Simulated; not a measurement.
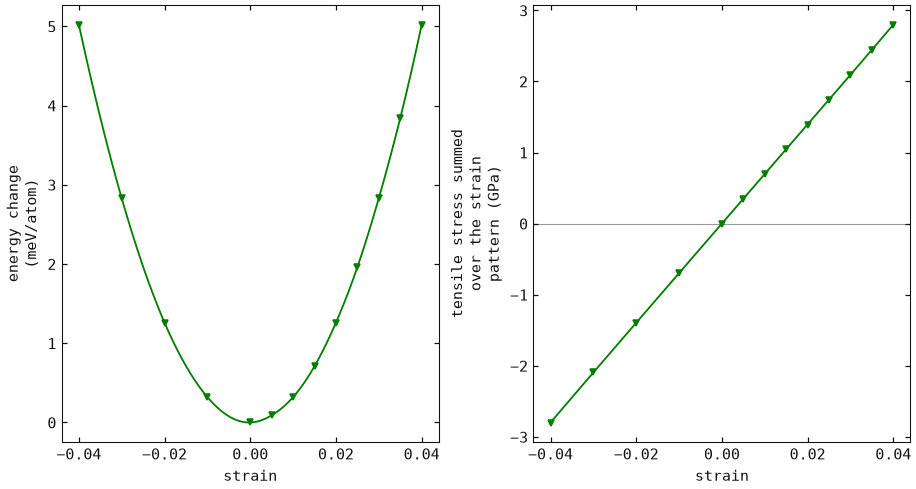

Plotted: energy change and tensile stress summed over the strain pattern against strain for ZrPbO₃, space group Pm-3m (No. 221).

Starting cell:
```xyz
5
Lattice="4.1596 0.0000 0.0000 0.0000 4.1596 0.0000 0.0000 0.0000 4.1596" Properties=species:S:1:pos:R:3 pbc="T T T"
Zr    0.0000    0.0000    0.0000
Pb    2.0798    2.0798    2.0798
O     2.0798    0.0000    0.0000
O     0.0000    0.0000    2.0798
O     0.0000    2.0798    0.0000
```

How it was computed, with an electronic-structure code: homogeneous strain of a crystal along one Voigt pattern with engineering shear, fractional coordinates fixed, by plane-wave density functional theory with PAW datasets, free energies less that of the undisturbed cell; scalar-relativistic. Level: r2SCAN, no spin polarisation.

```
       setting                                                          value
   wave cutoff                                                         500 eV
        k mesh                                                          6×6×6
   occupations                                                       Gaussian
smearing width                                                        0.05 eV
       k shift                                         (0, 0, 0) (mesh steps)
         start                                                        relaxed
strain pattern  (0, 0, 0, 1, 0, 0) (xx yy zz yz xz xy with engineering shear)
```

The points at strain −0.03, −0.01, 0.02 and 0.04 follow from computed ones by symmetry.

Question: Where does the curve of the energy change have its lowest point?

Answer: The lowest computed point is at strain 0.000 (0.00 meV/atom), in a single well.

Question: Read off the course of the tensile stress summed over the strain pattern.

Answer: It rises from −2.798 GPa at strain −0.040 to 2.798 GPa at 0.040, and changes sign near 0.000.

The computed values:

| strain | energy change (meV/atom) | tensile stress summed over the strain pattern (GPa) |
| --- | --- | --- |
| −0.040 | 5.02 | −2.798 |
| −0.030 | 2.83 | −2.094 |
| −0.020 | 1.26 | −1.394 |
| −0.010 | 0.32 | −0.697 |
| 0.000 | 0.00 | 0.000 |
| 0.005 | 0.09 | 0.348 |
| 0.010 | 0.32 | 0.697 |
| 0.015 | 0.71 | 1.045 |
| 0.020 | 1.26 | 1.394 |
| 0.025 | 1.96 | 1.744 |
| 0.030 | 2.83 | 2.094 |
| 0.035 | 3.84 | 2.446 |
| 0.040 | 5.02 | 2.798 |

Run times: 9 of the runs behind this (r2SCAN single point; inputs of 5 atoms) needed 2.3 to 4.2 s of wall time each (median 3.9 s), on one thread of AMD EPYC 9R45 (Zen 5). Launch command: `dft run input.yaml --threads 1 --pin off --max-ram 2560MiB --backend cpu --events-out ev --progress --plain --runs-dir out`. The hosts were shared with other jobs. The program was a development build.
